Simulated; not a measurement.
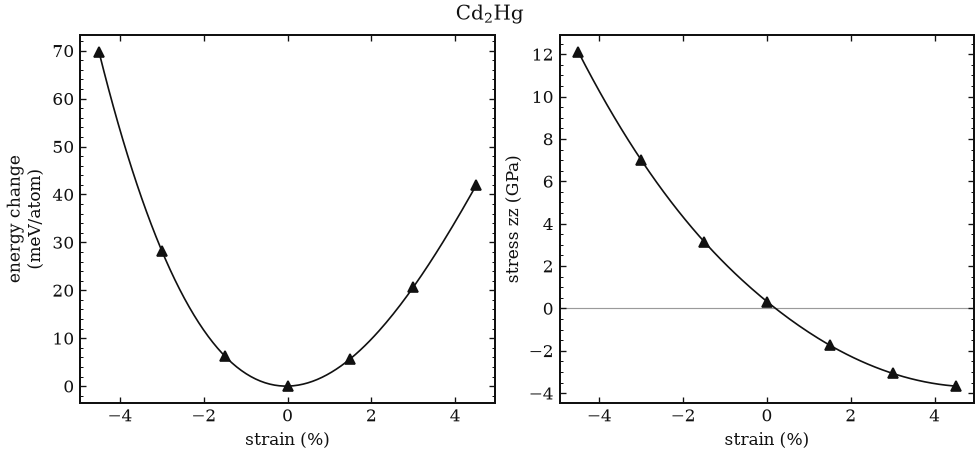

The figure shows the energy change and stress zz against strain for Cd₂Hg, space group I4/mmm (No. 139).

Cell as given: a = 4.035 Å, b = 4.035 Å, c = 8.807 Å, α = 90.00°, β = 90.00°, γ = 90.00°; 6 atoms.

Method: energy, stress and cell of a relaxed crystal along a series of strains, atoms and what the cell freedom names relaxed within the symmetry; stress is positive in compression; plane waves with PAW datasets, Γ-centred k mesh; energies extrapolated to zero smearing. Level: PBE, no spin polarisation.

| setting | value |
| --- | --- |
| wave cutoff | 420 eV |
| k mesh | 10×10×4 |
| occupations | Gaussian |
| smearing width | 0.1 eV |
| strain kind | isotropic |
| cell freedom | cell held, all vectors scaled |

Does the undistorted structure sit at the bottom of the curve?

Answer. Yes: the energy rises on both sides of the starting structure, which is therefore a minimum along this path.

What does the stress zz do across the range?

Answer. It falls from 12.10 GPa at strain −4.5 % to −3.67 GPa at 4.5 %, and changes sign near 0.2 %.

Is there a gap?

Answer. No, the levels on the k mesh show a metal at every point.

Keep in mind: given cell holds a small stress on this mesh.

Wall time of the runs with 6 atoms in the input: PBE single point, 23 s; PBE relaxation (6 runs), 28 to 40 s each. They ran on one thread (processor not recorded). The times give a sense of scale, and aren't a controlled comparison. The program was a development build.
